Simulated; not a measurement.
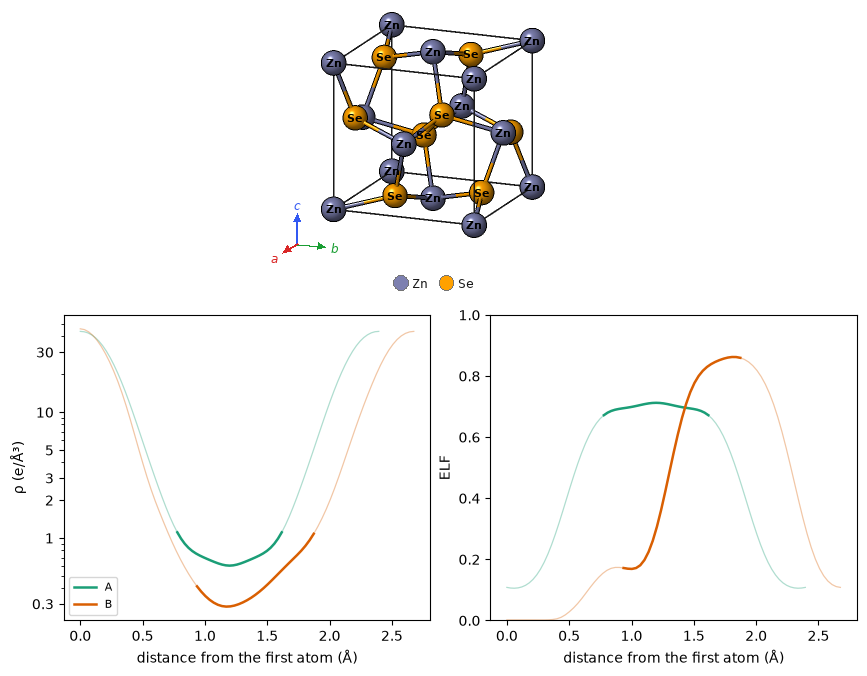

Figure. ZnSe2. Valence charge density (pseudo) and electron localisation function along straight lines between neighbouring atoms. Thin, pale parts lie inside the atomic spheres. The structure is drawn too.

Space group Pa-3; a structure from a database of computed crystals, not necessarily the ambient phase; started from the database_205 prototype, which need not be the ambient phase.

Computed with an electronic-structure code, DFT PBE, scalar-relativistic, plane waves, PAW.

Core electrons are frozen (PAW), and the valence fields are smoothed inside the atomic spheres.

```xyz
12
Lattice="6.3641 0.0000 0.0000 0.0000 6.3641 0.0000 0.0000 0.0000 6.3641" Properties=species:S:1:pos:R:3 pbc="T T T"
Zn    3.1820    3.1820    0.0000
Zn    3.1820    0.0000    3.1820
Zn    0.0000    3.1820    3.1820
Zn    0.0000    0.0000    0.0000
Se    0.6913    5.6728    2.4908
Se    5.6728    2.4908    0.6913
Se    2.4908    0.6913    5.6728
Se    3.8733    3.8733    3.8733
Se    5.6728    0.6913    3.8733
Se    0.6913    3.8733    5.6728
Se    3.8733    5.6728    0.6913
Se    2.4908    2.4908    2.4908
```

Which curve belongs to which contact (Se–Se and Zn–Se)? The first atom named is at distance zero.

Curve A: Se–Se (2.39 Å): ρ at the midpoint is about 0.6 e/Å³; the ELF peaks at about 0.70 between the atoms. Curve B: Zn–Se (2.68 Å): ρ at the midpoint is about 0.32 e/Å³, with its minimum of 0.29 e/Å³ about 1.2 Å from Zn; the ELF is about 0.55 at the midpoint and 0.15 at its lowest between the atoms.

Time and hardware: the PBE cell relaxation behind this (12 atoms in its input) took 91 s on one thread of Arm Neoverse V1, with a peak memory of 0.63 GiB. Command: `dft run input.yaml --threads 1 --pin off --max-ram 2560MiB --backend cpu --events-out ev --progress --plain --runs-dir out`. The host was shared with other jobs. The program was a development build.
